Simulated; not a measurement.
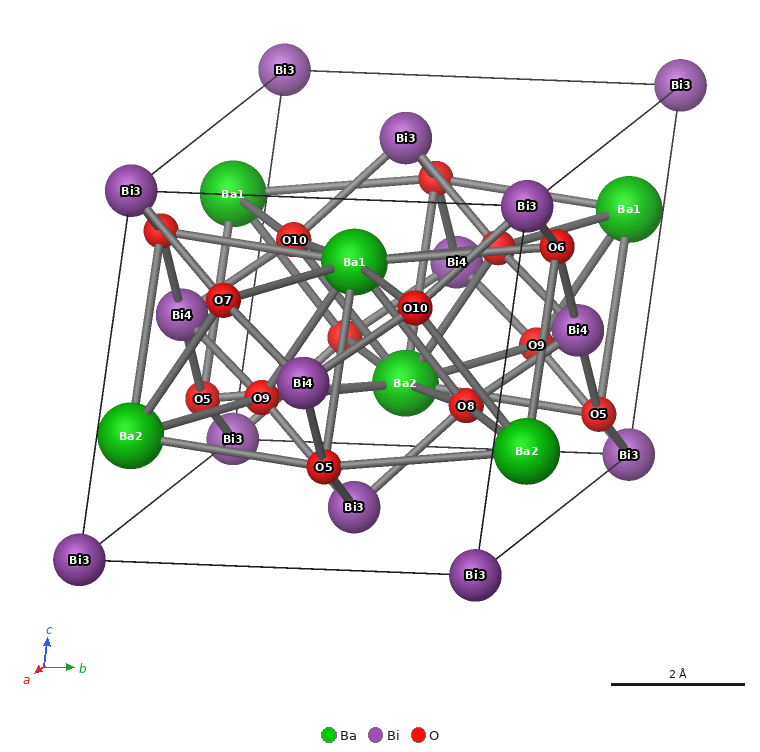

Figure 1. The structure as given in the input (ball-and-stick view of the cell 2 times as large as that of the calculation, set on its symmetry axes, seen slightly off an axis; atoms are numbered from 1 in the order of the input).

# Run report: BaBiO₃, geometry relaxation (part 1 of 2)

The run: geometry relaxation of BaBiO₃ (C2/m, 10 atoms in the cell). Method and program: DFT, PBE, plane-wave PAW, default files, scalar-relativistic, frozen cores, no spin polarisation.

The structure derives from an entry of the Crystallography Open Database. It belongs to a series of runs on one base structure; here: ions relaxed at fixed cell. Figures and captions count atoms from 1; the log counts them from 0 in places.

**Input file**
```yaml
crystal:
  lattice:
    - [5.3102800018, -3.0661, 0.0]
    - [5.3102800018, 3.0661, 0.0]
    - [-3.5818286711, 0.0, 5.0423552903]
  atoms:
    - { symbol: Ba, position: [0.249, 0.249, 0.7456] }
    - { symbol: Ba, position: [0.751, 0.751, 0.2544] }
    - { symbol: Bi, position: [0.0, 0.0, 0.0] }
    - { symbol: Bi, position: [0.5, 0.5, 0.5] }
    - { symbol: O, position: [0.2611, 0.2611, 0.1947] }
    - { symbol: O, position: [0.7389, 0.7389, 0.8053] }
    - { symbol: O, position: [0.70653, 0.22253, 0.70223] }
    - { symbol: O, position: [0.77747, 0.29347, 0.29777] }
    - { symbol: O, position: [0.29347, 0.77747, 0.29777] }
    - { symbol: O, position: [0.22253, 0.70653, 0.70223] }
kpoints:
  mp_grid: { grid: [9, 9, 9] }
scf:
  occupations: { method: fermi_dirac, width: 0.05 }
hamiltonian:
  xc: pbe
  pseudopotentials: { kind: paw, frozen_core: stored }
output:
  forces: true
  stress: true
  populations: true
  efg: { quadrupole_moments_barn: { Ba: 0.236, Bi: -0.516, O: -0.02558 } }
relax:
  f_tol: 0.02
  max_steps: 60
```

Run on 4 threads of AMD EPYC (Zen 3), 189 GiB of memory available, shared host.

Launched with:
```bash
dft run input.yaml --threads 4 --pin off --max-ram 8192MiB --backend cpu --events-out ev --progress --plain --runs-dir out
```

**The program's output**
```
Warning: output.stress: scf.convergence.dr2_threshold = 1e-7 eV (the SCF's general default) is looser than the 1e-9 eV advised for a printed stress (1e-10 eV for each atom of the cell: 10). What an SCF threshold leaves in a stress goes as its square root, and in the free energy as the threshold itself, and one threshold admits the most on a small cell: of the crystals measured, under no hybrid functional and no lock of the moments, on runs that ended without the residual-converged pass, on stresses that held no estimate of that error, the worst erred by over 100 MPa in a component at 1e-7 eV an atom and by under 5 at 1e-10. Every solve of this run answers to scf.convergence.dr2_threshold, and the tensor of one is reported: a single SCF on the reported geometry and on this run's grids (its basis.xc_grid and basis.ecutrho_ratio typed), with scf.convergence.dr2_threshold at 1e-9 eV or tighter, prints it and tightens no other solve. Else set scf.convergence.dr2_threshold to 1e-9 eV or tighter. The threshold is an SCF's pass mark: one that does not reach it within its budget of iterations ends unconverged, or closes short of it on a stop that the run arms, and scf.convergence.dr2_threshold's page says what that costs each kind of run
Ba, Bi: output.efg is read without spin–orbit coupling, which moves field gradients at and beside such atoms by some per cent and up to a factor of two; PAW files take it under magnetization.noncollinear and magnetization.spin_orbit
Engine: dft, x86_64-unknown-linux-gnu
Pseudopotentials: kind: paw
Pseudopotential: Ba, paw, valence charge 10, recommended cutoff 420 eV (normal), Ba.paw
Pseudopotential: Bi, paw, valence charge 15, recommended cutoff 420 eV (normal), Bi.paw
Pseudopotential: O, paw, valence charge 6, recommended cutoff 420 eV (normal), O.paw
Functional definition: PBE
  parameter kappa = 0.804
  parameter beta = 0.06672455060314922
  exchange = pbe_x(kappa = kappa, mu = beta*pi^2/3)
  correlation = pbe_c(beta = beta)
Crystal: 10 atoms, lattice volume = 164.198 Å³
Basis set: ecut = 420 eV, 3187 PW (Γ), exchange–correlation on 90×90×90 points (8 copies of the dense FFT grid, shifted against one another)
Bands: 53, of which v1, the nominal top of the filled ones, is band 43 counted from 1 (42 counted from 0)
Symmetry: 4 space group operations
Space group: C2/m (ITA 12), of the structure as read, at distance tolerance 5.5e-5 Å
k-points: 205 of 729
Non-local potential: Ba, projectors of the file, l = 0: 3, l = 1: 2, l = 2: 2, l = 3: 2
Non-local potential: Bi, projectors of the file, l = 0: 2, l = 1: 2, l = 2: 2, l = 3: 2
Non-local potential: O, projectors of the file, l = 0: 2, l = 1: 2, l = 2: 1
PAW form: soft (Blöchl's): semilocal exchange-correlation on the pseudo side does not see the compensation charge
PAW one-centre angular grid: Ba, 194 points (default); XC on 64 Gauss nodes
PAW one-centre angular grid: Bi, 590 points (default); XC on 64 Gauss nodes
PAW one-centre angular grid: O, 110 points (default); XC on 64 Gauss nodes
Initial density: superposition of atomic densities (neutral atoms: chi_scale 0, normalization atom), corrected by the library's trained network
Initial wavefunctions: pseudopotential atomic-orbital guess
Functional: x = pbe(κ = 0.804, μ = 0.2195149727645171), c = pbe(β = 0.06672455060314922)
SCF iter   1: F=—  HF=-40099.925079 eV  |F-HF|=—  |Δ(HF+E_count)|=         —  Δρ=1.45e-3  dr2=1.76e-3  ethr=1.77e-3  ⟨swp⟩=7.8  Hψ=51671  notcnv=0  defer=281
preconditioner: auto → Resta (q_TF=auto, 2.450 Å⁻¹)  ε∞=3.5  [insulator: Δε(μ)=0.344 eV  Ē_g=16.983 eV  σ=0.050 eV  W_gap=0.92  n_scr=50 (ndim 8)  ℏωp=26.9 eV  f_vac=0.001  D(μ)=0.05/eV (n_scr^D=0)  ε∞_Penn≈3.5]
SCF iter   2: F=—  HF=-40099.928186 eV  |F-HF|=—  |Δ(HF+E_count)|=   3.11e-3  Δρ=8.44e-4  dr2=6.78e-4  ethr=2.05e-6  ⟨swp⟩=2.9  Hψ=21984  notcnv=0  defer=679
SCF iter   3: F=—  HF=-40099.928489 eV  |F-HF|=—  |Δ(HF+E_count)|=   3.03e-4  Δρ=3.81e-4  dr2=1.15e-4  ethr=7.88e-7  ⟨swp⟩=2.0  Hψ=13170  notcnv=0  defer=679
SCF iter   4: F=—  HF=-40099.928668 eV  |F-HF|=—  |Δ(HF+E_count)|=   1.79e-4  Δρ=8.05e-5  dr2=7.62e-6  ethr=1.33e-7  ⟨swp⟩=2.0  Hψ=15180  notcnv=0  defer=679
iter 5 did not close the SCF: its close was put off for the readings that it lacked (scf_convergence_deferred on its scf_iter line)
SCF iter   5: F=-40099.928669 eV  HF=-40099.928669 eV  |F-HF|=5.00e-8  |Δ(HF+E_count)|=   1.33e-6  Δρ=1.47e-5  dr2=3.38e-7  ethr=8.87e-9  ⟨swp⟩=2.0  Hψ=13899  notcnv=0  defer=679
SCF iter   6: F=-40099.928669 eV  HF=-40099.928669 eV  |F-HF|=3.70e-9  |Δ(HF+E_count)|=   1.02e-7  Δρ=2.24e-6  dr2=8.64e-9  ethr=3.93e-10  ⟨swp⟩=2.3  Hψ=36356  notcnv=0
SCF 1 converged in 6 iterations: F = -40099.928669 eV  dr2 = 8.64e-9
  greatest PAW one-centre occupation: 0.994 electrons in one spin orbital (limit 2), on the Bi atom at site 3 (counted from 0), in its partial waves of l = 2
relax step   1: F+E_penalty+E_count = -40099.92866924 eV  Δ(F+E_penalty+E_count) = +0.000e0 eV  max|allowed force component| = 3.665e-1 eV/Å  Δτ_max = 0.0000 Å  (6 SCF iters, dr2 threshold 1.00e-5 eV, accepted)
Initial density: handed on by an earlier stage of this run
Initial wavefunctions: those handed on with the density
iter 1 solved again at ethr=1.28e-4 eV; its pass at ethr=3.10e-3 eV (dr2=1.10e-1 eV) is discarded
SCF iter   1: F=—  HF=-40100.001456 eV  |F-HF|=—  |Δ(HF+E_count)|=         —  Δρ=9.34e-3  dr2=1.13e-1  ethr=1.28e-4  ⟨swp⟩=1.5  Hψ=36559  notcnv=0  defer=822
preconditioner: auto → Resta (q_TF=auto, 2.450 Å⁻¹)  ε∞=3.5  [insulator: Δε(μ)=0.203 eV  Ē_g=16.974 eV  σ=0.050 eV  W_gap=0.70  n_scr=50 (ndim 8)  ℏωp=26.9 eV  f_vac=0.002  D(μ)=0.20/eV (n_scr^D=0)  ε∞_Penn≈3.5]
SCF iter   2: F=—  HF=-40099.981049 eV  |F-HF|=—  |Δ(HF+E_count)|=   2.04e-2  Δρ=4.25e-3  dr2=2.48e-2  ethr=1.28e-4  ⟨swp⟩=2.4  Hψ=14100  notcnv=0  defer=822
SCF iter   3: F=—  HF=-40099.976327 eV  |F-HF|=—  |Δ(HF+E_count)|=   4.72e-3  Δρ=6.26e-4  dr2=7.00e-4  ethr=2.88e-5  ⟨swp⟩=2.0  Hψ=16145  notcnv=0  defer=822
SCF iter   4: F=—  HF=-40099.976406 eV  |F-HF|=—  |Δ(HF+E_count)|=   7.90e-5  Δρ=1.70e-4  dr2=4.67e-5  ethr=8.13e-7  ⟨swp⟩=2.0  Hψ=13489  notcnv=0  defer=838
iter 5 did not close the SCF: its close was put off for the readings that it lacked (scf_convergence_deferred on its scf_iter line)
SCF iter   5: F=-40099.976425 eV  HF=-40099.976424 eV  |F-HF|=1.36e-6  |Δ(HF+E_count)|=   1.75e-5  Δρ=4.71e-5  dr2=2.35e-6  ethr=5.43e-8  ⟨swp⟩=2.1  Hψ=15278  notcnv=0  defer=838
SCF iter   6: F=-40099.976426 eV  HF=-40099.976426 eV  |F-HF|=1.90e-8  |Δ(HF+E_count)|=   2.23e-6  Δρ=1.41e-5  dr2=2.23e-7  ethr=2.74e-9  ⟨swp⟩=3.0  Hψ=39275  notcnv=0
SCF 2 converged in 6 iterations: F = -40099.976426 eV  dr2 = 2.23e-7
relax step   2: F+E_penalty+E_count = -40099.97642580 eV  Δ(F+E_penalty+E_count) = -4.776e-2 eV  max|allowed force component| = 2.402e-1 eV/Å  Δτ_max = 0.0716 Å  (6 SCF iters, dr2 threshold 8.40e-6 eV, accepted)
SCF iter   1: F=—  HF=-40099.981046 eV  |F-HF|=—  |Δ(HF+E_count)|=         —  Δρ=8.87e-3  dr2=8.54e-2  ethr=1.26e-3  ⟨swp⟩=4.6  Hψ=24848  notcnv=0  defer=766
preconditioner: auto → Kerker (q_TF=auto, 2.450 Å⁻¹)  [metal: Δε(μ)=0.017 eV  Ē_g=16.955 eV  σ=0.050 eV  W_gap=0.09  n_scr=50 (ndim 8)  ℏωp=26.9 eV  f_vac=0.002  D(μ)=0.38/eV (n_scr^D=0)]
SCF iter   2: F=—  HF=-40099.969137 eV  |F-HF|=—  |Δ(HF+E_count)|=   1.19e-2  Δρ=4.31e-3  dr2=2.73e-2  ethr=9.93e-5  ⟨swp⟩=2.0  Hψ=13545  notcnv=0  defer=855
SCF iter   3: F=—  HF=-40099.964380 eV  |F-HF|=—  |Δ(HF+E_count)|=   4.76e-3  Δρ=7.35e-4  dr2=2.67e-3  ethr=3.17e-5  ⟨swp⟩=2.2  Hψ=14955  notcnv=0  defer=855
SCF iter   4: F=—  HF=-40099.963866 eV  |F-HF|=—  |Δ(HF+E_count)|=   5.14e-4  Δρ=2.76e-4  dr2=3.12e-4  ethr=3.11e-6  ⟨swp⟩=2.0  Hψ=14400  notcnv=0  defer=855
SCF iter   5: F=—  HF=-40099.963846 eV  |F-HF|=—  |Δ(HF+E_count)|=   2.04e-5  Δρ=1.20e-4  dr2=2.88e-5  ethr=3.63e-7  ⟨swp⟩=2.0  Hψ=15108  notcnv=0  defer=855
SCF iter   6: F=—  HF=-40099.963852 eV  |F-HF|=—  |Δ(HF+E_count)|=   6.65e-6  Δρ=5.53e-5  dr2=5.58e-6  ethr=3.35e-8  ⟨swp⟩=2.0  Hψ=15404  notcnv=0  defer=855
SCF iter   7: F=-40099.963854 eV  HF=-40099.963854 eV  |F-HF|=1.58e-7  |Δ(HF+E_count)|=   1.43e-6  Δρ=1.45e-5  dr2=5.27e-7  ethr=4.19e-9  ⟨swp⟩=4.4  Hψ=38201  notcnv=0
SCF 3 converged in 7 iterations: F = -40099.963854 eV  dr2 = 5.27e-7
relax step   3: F+E_penalty+E_count = -40099.96385395 eV  Δ(F+E_penalty+E_count) = +1.257e-2 eV  max|allowed force component| = 1.924e-1 eV/Å  Δτ_max = 0.0764 Å  (7 SCF iters, dr2 threshold 3.61e-6 eV, rejected (line search))
SCF iter   1: F=—  HF=-40099.994422 eV  |F-HF|=—  |Δ(HF+E_count)|=         —  Δρ=4.86e-3  dr2=1.86e-2  ethr=3.10e-4  ⟨swp⟩=5.1  Hψ=25650  notcnv=0  defer=847
preconditioner: auto → Resta (q_TF=auto, 2.450 Å⁻¹)  ε∞=3.5  [insulator: Δε(μ)=0.249 eV  Ē_g=16.990 eV  σ=0.050 eV  W_gap=0.80  n_scr=50 (ndim 8)  ℏωp=26.9 eV  f_vac=0.002  D(μ)=0.11/eV (n_scr^D=0)  ε∞_Penn≈3.5]
SCF iter   2: F=—  HF=-40099.991782 eV  |F-HF|=—  |Δ(HF+E_count)|=   2.64e-3  Δρ=2.27e-3  dr2=3.61e-3  ethr=2.16e-5  ⟨swp⟩=1.3  Hψ=13799  notcnv=0  defer=847
SCF iter   3: F=—  HF=-40099.991597 eV  |F-HF|=—  |Δ(HF+E_count)|=   1.86e-4  Δρ=3.29e-4  dr2=1.15e-4  ethr=4.19e-6  ⟨swp⟩=2.1  Hψ=15093  notcnv=0  defer=847
SCF iter   4: F=—  HF=-40099.991611 eV  |F-HF|=—  |Δ(HF+E_count)|=   1.40e-5  Δρ=7.65e-5  dr2=8.96e-6  ethr=1.34e-7  ⟨swp⟩=2.3  Hψ=15098  notcnv=0  defer=847
SCF iter   5: F=—  HF=-40099.991683 eV  |F-HF|=—  |Δ(HF+E_count)|=   7.18e-5  Δρ=2.09e-5  dr2=4.78e-7  ethr=1.04e-8  ⟨swp⟩=2.2  Hψ=15769  notcnv=0  defer=847
SCF iter   6: F=-40099.991683 eV  HF=-40099.991683 eV  |F-HF|=2.76e-9  |Δ(HF+E_count)|=   3.48e-7  Δρ=5.46e-6  dr2=4.06e-8  ethr=1.16e-10  ⟨swp⟩=5.0  Hψ=45496  notcnv=0
SCF 4 converged in 6 iterations: F = -40099.991683 eV  dr2 = 4.06e-8
relax step   4: F+E_penalty+E_count = -40099.99168298 eV  Δ(F+E_penalty+E_count) = -1.526e-2 eV  max|allowed force component| = 6.720e-2 eV/Å  Δτ_max = 0.0382 Å  (6 SCF iters, accepted)
SCF iter   1: F=—  HF=-40099.945821 eV  |F-HF|=—  |Δ(HF+E_count)|=         —  Δρ=1.10e-2  dr2=7.97e-2  ethr=7.23e-4  ⟨swp⟩=5.9  Hψ=26754  notcnv=0  defer=827
preconditioner: auto → Kerker (q_TF=auto, 2.450 Å⁻¹)  [metal: Δε(μ)=0.033 eV  Ē_g=17.010 eV  σ=0.050 eV  W_gap=0.16  n_scr=50 (ndim 8)  ℏωp=26.9 eV  f_vac=0.002  D(μ)=1.86/eV (n_scr^D=8)]
SCF iter   2: F=—  HF=-40099.941757 eV  |F-HF|=—  |Δ(HF+E_count)|=   4.06e-3  Δρ=5.83e-3  dr2=2.78e-2  ethr=9.27e-5  ⟨swp⟩=1.9  Hψ=12963  notcnv=0  defer=815
SCF iter   3: F=—  HF=-40099.939977 eV  |F-HF|=—  |Δ(HF+E_count)|=   1.78e-3  Δρ=7.16e-4  dr2=1.56e-3  ethr=3.23e-5  ⟨swp⟩=2.5  Hψ=14238  notcnv=0  defer=815
SCF iter   4: F=—  HF=-40099.939705 eV  |F-HF|=—  |Δ(HF+E_count)|=   2.72e-4  Δρ=2.29e-4  dr2=1.62e-4  ethr=1.81e-6  ⟨swp⟩=2.2  Hψ=15221  notcnv=0  defer=815
SCF iter   5: F=—  HF=-40099.939689 eV  |F-HF|=—  |Δ(HF+E_count)|=   1.57e-5  Δρ=7.10e-5  dr2=2.03e-5  ethr=1.89e-7  ⟨swp⟩=2.7  Hψ=16898  notcnv=0  defer=815
SCF iter   6: F=—  HF=-40099.939751 eV  |F-HF|=—  |Δ(HF+E_count)|=   6.22e-5  Δρ=2.78e-5  dr2=2.48e-6  ethr=2.37e-8  ⟨swp⟩=2.0  Hψ=15379  notcnv=0  defer=815
SCF iter   7: F=—  HF=-40099.939751 eV  |F-HF|=—  |Δ(HF+E_count)|=   2.67e-7  Δρ=9.69e-6  dr2=2.50e-7  ethr=2.88e-9  ⟨swp⟩=2.0  Hψ=15278  notcnv=0  defer=815
SCF iter   8: F=-40099.939751 eV  HF=-40099.939751 eV  |F-HF|=2.11e-10  |Δ(HF+E_count)|=   3.27e-8  Δρ=2.88e-6  dr2=1.86e-8  ethr=1.16e-10  ⟨swp⟩=5.0  Hψ=41293  notcnv=0
SCF 5 converged in 8 iterations: F = -40099.939751 eV  dr2 = 1.86e-8
  greatest PAW one-centre occupation: 0.993 electrons in one spin orbital (limit 2), on the Bi atom at site 3 (counted from 0), in its partial waves of l = 2
relax step   5: F+E_penalty+E_count = -40099.93975095 eV  Δ(F+E_penalty+E_count) = +5.193e-2 eV  max|allowed force component| = 1.737e-1 eV/Å  Δτ_max = 0.0735 Å  (8 SCF iters, rejected (line search))
SCF iter   1: F=—  HF=-40099.995047 eV  |F-HF|=—  |Δ(HF+E_count)|=         —  Δρ=1.03e-2  dr2=6.70e-2  ethr=8.79e-4  ⟨swp⟩=5.3  Hψ=26137  notcnv=0  defer=839
preconditioner: auto → Resta (q_TF=auto, 2.450 Å⁻¹)  ε∞=3.5  [insulator: Δε(μ)=0.274 eV  Ē_g=16.973 eV  σ=0.050 eV  W_gap=0.84  n_scr=50 (ndim 8)  ℏωp=26.9 eV  f_vac=0.002  D(μ)=0.09/eV (n_scr^D=0)  ε∞_Penn≈3.5]
SCF iter   2: F=—  HF=-40099.991424 eV  |F-HF|=—  |Δ(HF+E_count)|=   3.62e-3  Δρ=5.44e-3  dr2=1.76e-2  ethr=7.79e-5  ⟨swp⟩=2.3  Hψ=13480  notcnv=0  defer=839
SCF iter   3: F=—  HF=-40099.992079 eV  |F-HF|=—  |Δ(HF+E_count)|=   6.55e-4  Δρ=4.99e-4  dr2=3.64e-4  ethr=2.04e-5  ⟨swp⟩=2.1  Hψ=14223  notcnv=0  defer=839
SCF iter   4: F=—  HF=-40099.992144 eV  |F-HF|=—  |Δ(HF+E_count)|=   6.48e-5  Δρ=1.43e-4  dr2=2.34e-5  ethr=4.24e-7  ⟨swp⟩=2.3  Hψ=16057  notcnv=0  defer=839
SCF iter   5: F=—  HF=-40099.992213 eV  |F-HF|=—  |Δ(HF+E_count)|=   6.89e-5  Δρ=4.15e-5  dr2=2.07e-6  ethr=2.72e-8  ⟨swp⟩=2.0  Hψ=16351  notcnv=0  defer=839
SCF iter   6: F=—  HF=-40099.992214 eV  |F-HF|=—  |Δ(HF+E_count)|=   8.76e-7  Δρ=9.86e-6  dr2=1.16e-7  ethr=2.40e-9  ⟨swp⟩=2.0  Hψ=15757  notcnv=0  defer=839
SCF iter   7: F=-40099.992214 eV  HF=-40099.992214 eV  |F-HF|=1.98e-9  |Δ(HF+E_count)|=   1.39e-7  Δρ=1.95e-6  dr2=4.75e-9  ethr=1.16e-10  ⟨swp⟩=4.8  Hψ=41105  notcnv=0
SCF 6 converged in 7 iterations: F = -40099.992214 eV  dr2 = 4.75e-9
relax step   6: F+E_penalty+E_count = -40099.99221407 eV  Δ(F+E_penalty+E_count) = -5.311e-4 eV  max|allowed force component| = 5.750e-2 eV/Å  Δτ_max = 0.0045 Å  (7 SCF iters, accepted)
SCF iter   1: F=—  HF=-40099.992811 eV  |F-HF|=—  |Δ(HF+E_count)|=         —  Δρ=1.20e-3  dr2=6.48e-4  ethr=1.22e-5  ⟨swp⟩=2.9  Hψ=22043  notcnv=0  defer=857
preconditioner: auto → Resta (q_TF=auto, 2.450 Å⁻¹)  ε∞=3.5  [insulator: Δε(μ)=0.152 eV  Ē_g=16.992 eV  σ=0.050 eV  W_gap=0.58  n_scr=50 (ndim 8)  ℏωp=26.9 eV  f_vac=0.002  D(μ)=0.27/eV (n_scr^D=0)  ε∞_Penn≈3.5]
SCF iter   2: F=—  HF=-40099.992810 eV  |F-HF|=—  |Δ(HF+E_count)|=   1.32e-6  Δρ=6.09e-4  dr2=1.75e-4  ethr=7.54e-7  ⟨swp⟩=1.0  Hψ=12512  notcnv=0  defer=851
SCF iter   3: F=—  HF=-40099.992823 eV  |F-HF|=—  |Δ(HF+E_count)|=   1.34e-5  Δρ=5.70e-5  dr2=4.40e-6  ethr=2.03e-7  ⟨swp⟩=2.2  Hψ=14595  notcnv=0  defer=851
SCF iter   4: F=—  HF=-40099.992888 eV  |F-HF|=—  |Δ(HF+E_count)|=   6.48e-5  Δρ=1.60e-5  dr2=2.85e-7  ethr=5.12e-9  ⟨swp⟩=2.0  Hψ=15621  notcnv=0  defer=851
iter 5 did not close the SCF: its close was put off for the readings that it lacked (scf_convergence_deferred on its scf_iter line)
SCF iter   5: F=-40099.992888 eV  HF=-40099.992888 eV  |F-HF|=3.53e-9  |Δ(HF+E_count)|=   1.35e-7  Δρ=3.93e-6  dr2=1.90e-8  ethr=3.31e-10  ⟨swp⟩=2.7  Hψ=17542  notcnv=0  defer=851
SCF iter   6: F=-40099.992888 eV  HF=-40099.992888 eV  |F-HF|=7.28e-10  |Δ(HF+E_count)|=   9.47e-9  Δρ=6.98e-7  dr2=6.54e-10  ethr=2.21e-11  ⟨swp⟩=2.9  Hψ=37558  notcnv=0
SCF 7 converged in 6 iterations: F = -40099.992888 eV  dr2 = 6.54e-10
relax step   7: F+E_penalty+E_count = -40099.99288824 eV  Δ(F+E_penalty+E_count) = -6.742e-4 eV  max|allowed force component| = 3.131e-2 eV/Å  Δτ_max = 0.0100 Å  (6 SCF iters, accepted)
SCF iter   1: F=—  HF=-40099.993006 eV  |F-HF|=—  |Δ(HF+E_count)|=         —  Δρ=4.14e-4  dr2=8.04e-5  ethr=9.16e-7  ⟨swp⟩=2.0  Hψ=21690  notcnv=0  defer=850
preconditioner: auto → Resta (q_TF=auto, 2.450 Å⁻¹)  ε∞=3.5  [insulator: Δε(μ)=0.179 eV  Ē_g=16.990 eV  σ=0.050 eV  W_gap=0.66  n_scr=50 (ndim 8)  ℏωp=26.9 eV  f_vac=0.002  D(μ)=0.22/eV (n_scr^D=0)  ε∞_Penn≈3.5]
SCF iter   2: F=—  HF=-40099.993072 eV  |F-HF|=—  |Δ(HF+E_count)|=   6.56e-5  Δρ=2.09e-4  dr2=2.21e-5  ethr=9.35e-8  ⟨swp⟩=1.0  Hψ=12505  notcnv=0  defer=850
SCF iter   3: F=—  HF=-40099.993073 eV  |F-HF|=—  |Δ(HF+E_count)|=   1.11e-6  Δρ=1.89e-5  dr2=5.23e-7  ethr=2.56e-8  ⟨swp⟩=2.1  Hψ=15316  notcnv=0  defer=850
iter 4 did not close the SCF: its close was put off for the readings that it lacked (scf_convergence_deferred on its scf_iter line)
SCF iter   4: F=-40099.993073 eV  HF=-40099.993073 eV  |F-HF|=4.71e-9  |Δ(HF+E_count)|=   7.23e-8  Δρ=5.23e-6  dr2=3.26e-8  ethr=6.08e-10  ⟨swp⟩=2.0  Hψ=14977  notcnv=0  defer=850
iter 5 did not close the SCF: its close was put off for the readings that it lacked (scf_convergence_deferred on its scf_iter line)
SCF iter   5: F=-40099.993073 eV  HF=-40099.993073 eV  |F-HF|=4.66e-10  |Δ(HF+E_count)|=   1.41e-8  Δρ=1.51e-6  dr2=2.65e-9  ethr=3.79e-11  ⟨swp⟩=2.1  Hψ=16481  notcnv=0  defer=850
SCF iter   6: F=-40099.993073 eV  HF=-40099.993073 eV  |F-HF|=8.73e-11  |Δ(HF+E_count)|=   1.37e-9  Δρ=2.82e-7  dr2=9.36e-11  ethr=3.08e-12  ⟨swp⟩=2.7  Hψ=30841  notcnv=0
SCF 8 converged in 6 iterations: F = -40099.993073 eV  dr2 = 9.36e-11
relax step   8: F+E_penalty+E_count = -40099.99307282 eV  Δ(F+E_penalty+E_count) = -1.846e-4 eV  max|allowed force component| = 2.959e-3 eV/Å  Δτ_max = 0.0044 Å  (6 SCF iters, accepted)
```

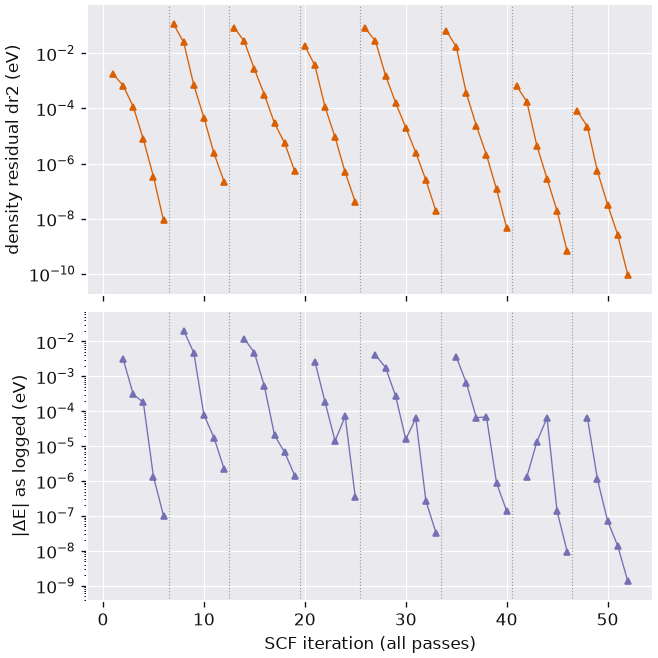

Figure 2. Convergence of the self-consistent field: density residual dr2 and size of the energy change against the SCF iteration. The dotted lines part the SCF passes of the relaxation: geometry steps, rejected trials and re-solves on a re-selected basis. The 8 passes take 6 to 8 iterations each, 52 in all.

Cost: the run behind this (10 atoms in its input) took 6.8 min on 4 threads of AMD EPYC (Zen 3). The machine was shared with other jobs. The program was a development build.
